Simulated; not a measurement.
System: CSO, space group R3m (No. 160).

Input file:
```
crystal:
  lattice:
    - [3.2939890256, 1.9017854506, 2.0235195782]
    - [-3.2939890256, 1.9017854506, 2.0235195782]
    - [0.0, -3.8035709013, 2.0235195782]
  atoms:
    - { symbol: S, position: [0.541004, 0.541004, 0.541004] }
    - { symbol: O, position: [0.991493, 0.991493, 0.991493] }
    - { symbol: C, position: [0.797703, 0.797703, 0.797703] }
hamiltonian:
  xc: pbesol
  pseudopotentials: { kind: paw }
kpoints:
  mp_grid: { grid: [6, 6, 6] }
scf:
  occupations: { method: fixed }
phonons:
  method: dfpt
  dielectric: true
  rigid_motions: translations
```

Command:
```bash
dft run input.yaml --threads 2 --pin off --max-ram 5632MiB --backend cpu --events-out ev --progress --plain --runs-dir out
```

Computed with an electronic-structure code: Born effective charges by linear response at the zone centre, in units of the proton charge, Cartesian axes of the given cell; plane-wave DFT, no spin polarisation. Level: PBEsol.

| setting | value |
| --- | --- |
| k mesh | 6×6×6 |
| occupations | fixed |
| potentials | built-in PAW |
| wave cutoff | 420 eV |
| density cutoff | 1680 eV |
| program settings | xc grid level 2, xc grid task dfpt_response |

What does the calculation give for the mean Born effective charge of each atom? The cases: S; O; C.

The largest in size is that of C, 1.16 e, and the charges add up to 0.00 e. C is the most anisotropic: its diagonal components run from 0.12 to 3.26 e.

| atom | mean Born effective charge (e) | Born charge xx (e) | Born charge zz (e) |
| --- | --- | --- | --- |
| S | −0.29 | 0.060 | −0.988 |
| O | −0.88 | −0.179 | −2.269 |
| C | 1.16 | 0.118 | 3.257 |

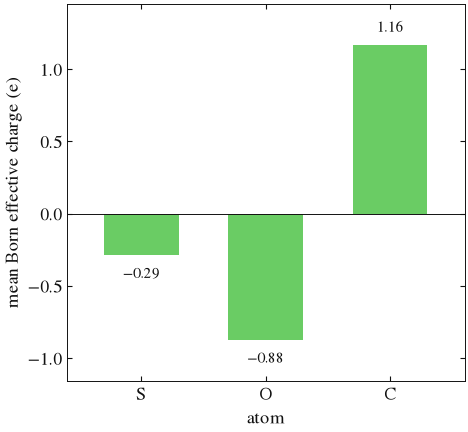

Run time: the PBEsol phonon run behind this took 36 s (wall time) on 2 threads of AMD EPYC (Zen 3), with a peak memory of 0.59 GiB. The host was shared with other jobs. The program was a development build.
